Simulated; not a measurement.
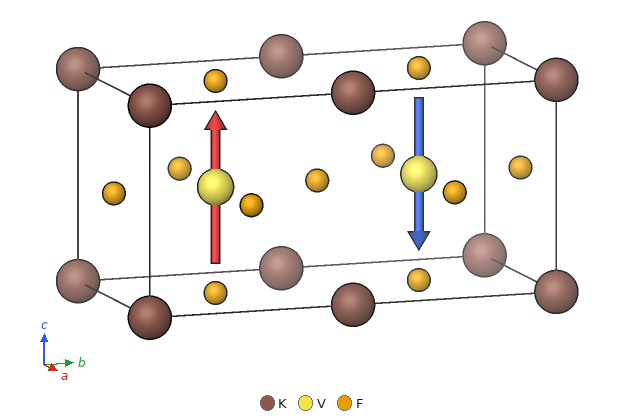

A spheres-only rendering, viewed slightly off an axis. The edges of the simulation cell are marked. Arrows are the site magnetic moments above 0.25 μB (those induced on non-metal atoms are left out); longer means larger, and red and blue are up and down (without spin-orbit coupling the axis itself is arbitrary).

This is the lowest state found for KVF$_{3}$. Level of theory and settings: DFT, PAW plane waves, r2SCAN, a 500 eV plane-wave basis, k-point mesh 6×3×6, Fermi-Dirac smearing of 0.017 eV, collinear spins.

Read the magnetic state from the picture.

Answer. Antiferromagnetic (within this cell). Site moments: 1 V +2.2 μB and 1 V −2.2 μB. The net spin moment of the whole cell is 0.0 μB.

This is a structure as deposited in the Crystallography Open Database, scaled to 96.7 % of the listed volume, not relaxed. A calculation with the program used it as input.

Cost: the run behind this (10 atoms in its input) needed 1.7 min on 2 threads (processor not recorded). The program was a development build.
